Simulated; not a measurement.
# Ti3O4: what the fields show

Input file:

```
crystal:
  lattice:
    - [-2.0500366686, 2.0500366686, 4.0488713059]
    - [2.0500366686, -2.0500366686, 4.0488713059]
    - [2.0500366686, 2.0500366686, -4.0488713059]
  atoms:
    - { symbol: Ti, position: [0.25, 0.75, 0.5] }
    - { symbol: Ti, position: [0.5, 0.5, 0.0] }
    - { symbol: Ti, position: [0.75, 0.25, 0.5] }
    - { symbol: O, position: [0.0043115496, 0.5043115496, 0.5086230992] }
    - { symbol: O, position: [0.2470063144, 0.2470063144, 0.0086230992] }
    - { symbol: O, position: [0.5043115496, 0.0043115496, 0.5086230992] }
    - { symbol: O, position: [0.7616167848, 0.7616167848, 0.0086230992] }
basis:
  ecutwfc: 420
kpoints:
  mp_grid: { grid: [14, 14, 14] }
hamiltonian:
  xc: pbesol
scf:
  occupations: { method: gaussian, width: 0.15 }
output:
  forces: true
  stress: true
  eigenvalues: true
  write_density: true
  write_potential: true
  elf: true
  volumetric_format: npy
```

Run with:

```sh
dft run input.yaml --threads 2 --pin off --max-ram 5120MiB --backend cpu --events-out ev --progress --plain --runs-dir out
```

Below, planes, directions and counts refer to the conventional cell (a = 5.80 Å, b = 8.10 Å, c = 5.80 Å, α = 90.00°, β = 90.00°, γ = 90.00°).

Space group Fmm2; a structure from a database of computed crystals, not necessarily the ambient phase; changed on purpose from its base cell (all O atoms moved +0.025 Å, as atom 4 along Cartesian [1 1 0]); not relaxed (largest force 0.3 eV/Å); computed without spin polarisation.

All numbers below come from an electronic-structure code, DFT PBEsol, scalar-relativistic, plane waves, PAW.

The density is the valence pseudo-density of a PAW calculation; it isn't the true density close to the nuclei.

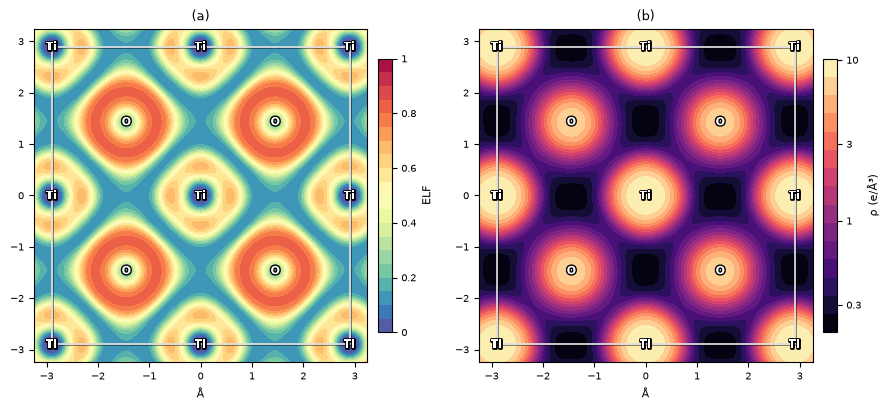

Figure 1. (a) electron localisation function; (b) valence pseudo-density on the (010) plane of the conventional cell.

Q: Interpret the plot.

A: The section cuts through Ti and O sites.
Ti–O (2.03 Å): ρ is about 0.55 e/Å³ halfway; the ELF peaks at about 0.80 in the valence shell of O, 0.6 Å from its nucleus, and is about 0.15 at the midpoint (no shared electron pair shows on this line).
Ti–Ti (2.90 Å): the density is about 0.21 e/Å³ at the midpoint; the ELF is about 0.15 at the midpoint; no localised pair shows between them.
Ti–O (2.07 Å): ρ is about 0.5 e/Å³ halfway; the ELF peaks at about 0.80 in the valence shell of O, 0.6 Å from its nucleus, and is about 0.15 at the midpoint: no shared electron pair shows on this line.
Between the atoms the lowest density in this plane is 0.2 e/Å³.
The features right at Ti lie inside the PAW spheres, where the map follows smoothed inner orbitals and isn't to be read closely.

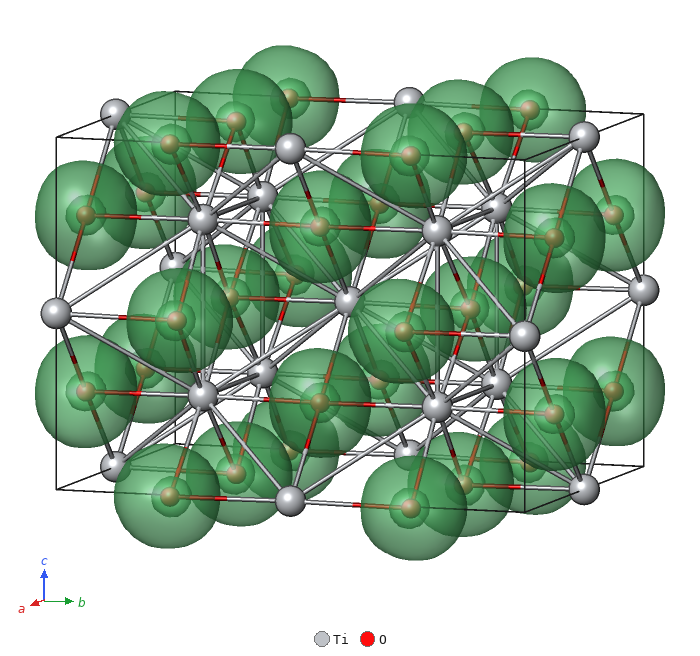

Figure 2. Isosurface of the ELF at 0.65 (green), seen slightly off an axis. Core shells and regions of very low density are left out. Sticks mark near contacts.

Q: Where are the electrons localised?

A: The surface consists of 16 regions wrapped around O (the valence shell of each), counted in one cell of 28 atoms. Any copies at cell faces, edges or corners count once. Along the contacts the grid gives the following. Ti–O (2.02 Å): the ELF peaks at about 0.80 in the valence shell of O, 0.6 Å from its nucleus, and is about 0.15 at the midpoint: no shared electron pair shows on this line. Ti–Ti (2.88 Å): the ELF is about 0.15 at the midpoint (no localised pair shows between them).

Q: Does the calculation make it a metal, or give it a gap?

A: It has no gap at the Fermi level in this calculation; for some compounds with open d or f shells that is a failure of the functional, or of the magnetic order tried, and not a property.

The PBEsol single point behind this (7 atoms in its input) needed 2.2 min of wall time on 2 threads of Intel Xeon at 2.5 GHz (Skylake/Cascade Lake), with a peak memory of 1 GiB. The host was shared, so the time is rough. The program was a development build.
